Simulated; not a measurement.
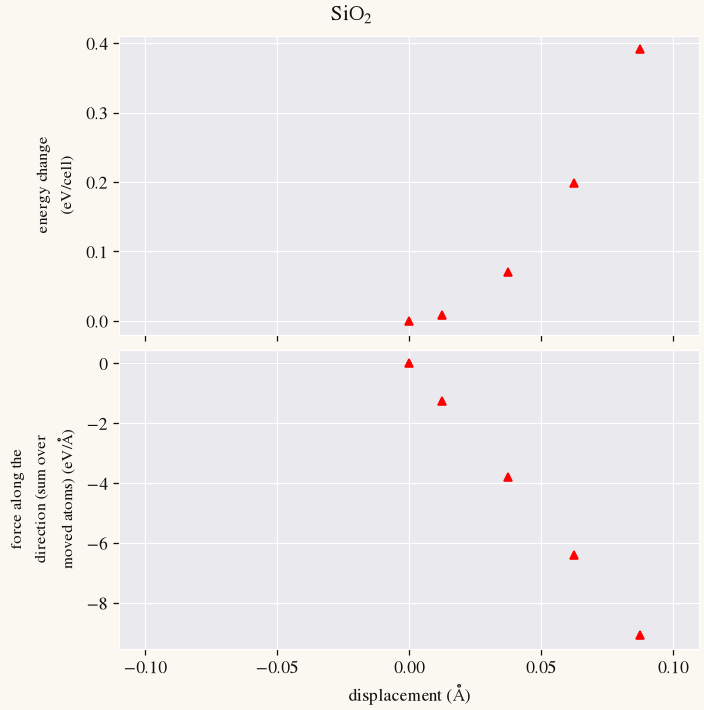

The picture above shows the energy change and force along the direction (sum over moved atoms) against displacement for SiO₂, space group P6_422 (No. 181).

Structure:
```yaml
crystal:
  lattice:
    - [5.08022, 0.00000, 0.00000]
    - [-2.54011, 4.39960, 0.00000]
    - [0.00000, 0.00000, 5.55837]
  atoms:
    - { symbol: Si, position: [0.00000, 0.50000, 0.33333] }
    - { symbol: Si, position: [0.50000, 0.50000, 0.66667] }
    - { symbol: Si, position: [0.50000, 0.00000, 0.00000] }
    - { symbol: O, position: [0.58451, 0.79225, 0.83333] }
    - { symbol: O, position: [0.79225, 0.58451, 0.50000] }
    - { symbol: O, position: [0.79225, 0.20775, 0.16667] }
    - { symbol: O, position: [0.41549, 0.20775, 0.83333] }
    - { symbol: O, position: [0.20775, 0.41549, 0.50000] }
    - { symbol: O, position: [0.20775, 0.79225, 0.16667] }
```

Computed with an electronic-structure code: all atoms of one element of a crystal moved along a line, all else fixed, by plane-wave density functional theory with PAW datasets, free energies less that of the undisturbed cell; scalar-relativistic. Level: PBEsol, no spin polarisation.

- wave cutoff: 420 eV
- k mesh: 6×6×4
- occupations: Gaussian
- smearing width: 0.05 eV
- k shift: (0, 0, 0) (mesh steps)
- start: relaxed
- moved element: Si
- direction: (−0.8079, 0, 0.5893) (Cartesian unit vector)

The points at displacement −0.075, −0.025, 0.05 and 0.1 follow from computed ones by symmetry.

The points at displacement −0.1000 Å, −0.0750 Å, −0.0500 Å, −0.0250 Å, 0.0250 Å, 0.0500 Å, 0.0750 Å and 0.1000 Å are left out of the plot. What values does the calculation give there?

```csv
displacement (Å),energy change (eV/cell),force along the direction (sum over moved atoms) (eV/Å)
-0.1000,0.5134,10.5
-0.0750,0.2864,7.7
-0.0500,0.1265,5.1
-0.0250,0.0315,2.5
0.0250,0.0315,-2.5
0.0500,0.1265,-5.1
0.0750,0.2864,-7.7
0.1000,0.5134,-10.5
```

Cost: 9 of the runs behind this (PBEsol single point; inputs of 9 atoms) took 3.8 to 15 s of wall time each (median 9.7 s), on 2 threads of Intel Xeon at 2.6 GHz (Ice Lake). Launch command: `dft run input.yaml --threads 2 --pin off --max-ram 5120MiB --backend cpu --events-out ev --progress --plain --runs-dir out`. The hosts were shared, and the program was a development build.
